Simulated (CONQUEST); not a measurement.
## Energy of ScPt along an even scaling of the cell

System: ScPt (Pm-3m, 2 atoms in the cell).
Method: Kohn-Sham DFT of a periodic cell, PBE, PseudoDojo NC PBE, no spin polarisation (CONQUEST 1.3).

The 7 runs differ only in the geometry, by an even scaling of the cell at fixed fractional positions. The structure derives from an entry of the Crystallography Open Database.

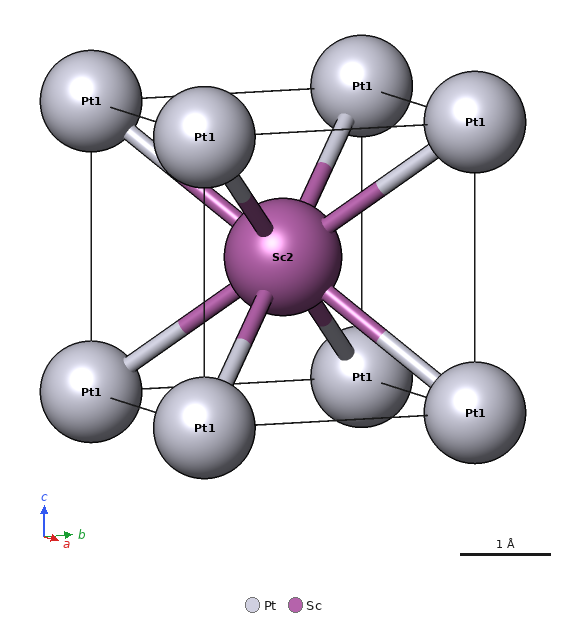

Figure 1. The structure of run 4 (ball-and-stick view of the cell of the calculation, seen slightly off an axis; atoms are numbered from 1 in the order of the input).

## Input of run 4
```
IO.Title ScPt
IO.Coordinates coords.dat
IO.FractionalAtomicCoords T
IO.Iprint 2
IO.Iprint_init 1
General.NumberOfSpecies 2
General.PseudopotentialType hamann
AtomMove.TypeOfRun static
AtomMove.FullStress T
Grid.PointsAlongX 36
Grid.PointsAlongY 36
Grid.PointsAlongZ 36
DM.SolutionMethod diagon
Diag.MPMesh T
Diag.GammaCentred T
Diag.MPMeshX 8
Diag.MPMeshY 8
Diag.MPMeshZ 8
Diag.kT 0.00183747
minE.SCTolerance 1e-6
SC.MaxIters 100
IO.AtomChargeOutput T
%block ChemicalSpeciesLabel
1 195.080 Pt
2 44.960 Sc
%endblock
```

Command:
```bash
Conquest
```

Lattice vectors (Å) and fractional positions of run 4:
```
   3.270000    0.000000    0.000000
   0.000000    3.270000    0.000000
   0.000000    0.000000    3.270000
Pt  0.000000  0.000000  0.000000
Sc  0.500000  0.500000  0.500000
```

Run 2 has the same physical settings and fractional positions; its lattice vectors (Å) are:
```
   3.225805    0.000000    0.000000
   0.000000    3.225805    0.000000
   0.000000    0.000000    3.225805
```

## Results, with one run withheld

| run | volume per atom (Å³) | free energy per atom, from the lowest run given (meV) | pressure (GPa) |
| --- | --- | --- | --- |
| 1 | 16.434 | 74.75 | 15.78 |
| 2 | 16.784 | ? | ? |
| 3 | 17.133 | 22.87 | 8.23 |
| 4 | 17.483 | 8.61 | 4.94 |
| 5 | 17.833 | 1.51 | 1.78 |
| 6 | 18.182 | 0.00 | −0.31 |
| 7 | 18.532 | 3.70 | −3.14 |

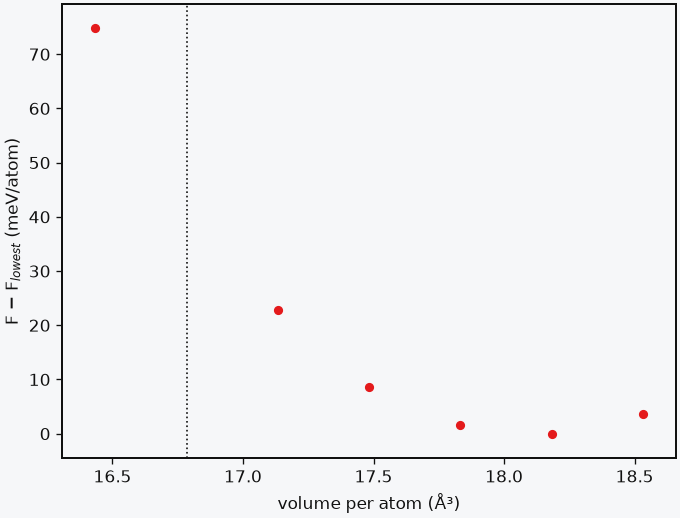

Figure 2. Free energy per atom of the runs given; the dotted line marks run 2.

What should run 2 give?

A cubic polynomial in V^(−2/3) (the Birch–Murnaghan form), fitted to the 6 runs given, misses them by at most 0.14 meV per atom. With x = V^(−2/3) − 0.14793 Å⁻², it reads F = 6.194 + 4474.5 x + 8.0155e+05 x² + 4.6853e+06 x³ (meV per atom). At run 2 it gives 44.40 meV per atom, and the run itself gives 44.86. The slope of the fit gives a pressure −dF/dV of 11.82 GPa there, and the run prints 11.83 GPa. The fit has its minimum at 18.099 Å³ per atom, where V d²F/dV² gives 126 GPa: the bulk modulus at this level, since symmetry fixes the shape and the positions.

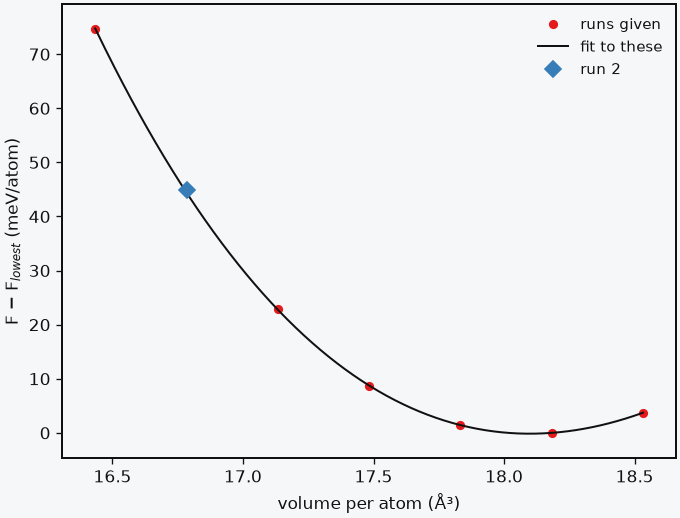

Figure 3. The fit and the withheld run.

## Some lines of the output (run 2)
```
[...]
          DFT Total Energy                 :      -179.049288637678359 Ha
          Free Energy (E-TS)               :      -179.054964261337545 Ha
          DFT Total Energy                 :      -179.054436947771364 Ha
          Free Energy (E-TS)               :      -179.055020321807916 Ha
          DFT Total Energy                 :      -179.054140673303920 Ha
          Free Energy (E-TS)               :      -179.054954840647099 Ha
          DFT Total Energy                 :      -179.054435276630898 Ha
          Free Energy (E-TS)               :      -179.054953683192878 Ha
          DFT Total Energy                 :      -179.054440025764166 Ha
          Free Energy (E-TS)               :      -179.054953734419854 Ha
          DFT Total Energy                 :      -179.054441207110699 Ha
      | Free Energy as E-TS      =      -179.054953734419854 Ha
      |* DFT total energy        =      -179.054441207110699 Ha
    force: Average pressure:     11.82940225 GPa
```

Notes: Spin–orbit coupling is left out, which matters for Pt. With a small basis of atomic orbitals these values can differ much from converged plane-wave results.

Timing: 7 timed runs behind this (PBE equation of state) needed 71 to 76 s of wall time each (median 71 s), on one thread of AMD EPYC 9R45 (Zen 5). The hosts were shared, so the times are rough.
